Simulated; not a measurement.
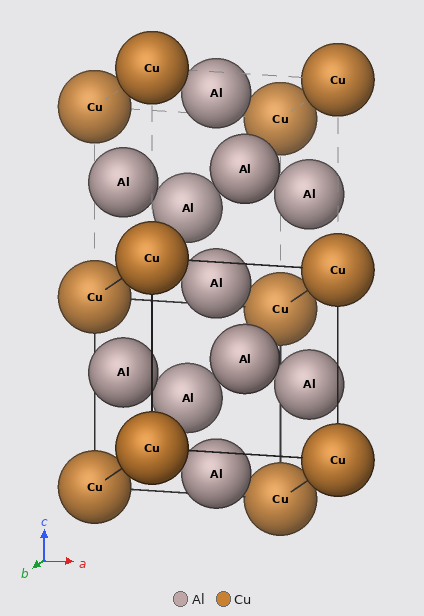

We look at a spheres-only model of the crystal from a general direction. Shown are 1×1×2 repeats of the conventional unit cell, one of them outlined in solid lines.

Al3Cu, space group Pm-3m (No. 221), a = 3.93 Å, b = 3.93 Å, c = 3.93 Å, α = 90.00°, β = 90.00°, γ = 90.00°.

The numbers come from DFT HSE06, scalar-relativistic, plane waves, PAW, using plane-wave cutoff 420 eV, a 6×6×6 grid in reciprocal space, Gaussian smearing of 0.1 eV, no spin polarisation.

Question: Is the electronic structure metallic or gapped?

Answer: No gap: in this calculation bands cross the Fermi level.

Question: Under what pressure is the structure?

Answer: The computed pressure is -0.4 GPa (stretched: it would shrink).

The model was built from a structure listed in the Materials Project. Earlier steps of the study may have refined or changed the cell and positions. The program was used for an electronic-structure calculation on it.

Run time: the HSE06 single point behind this (4 atoms in its input) took 8.5 min of wall time on 2 threads of Arm Neoverse V1, with a peak memory of 1.8 GiB. The host was shared with other jobs. The program was a development build.
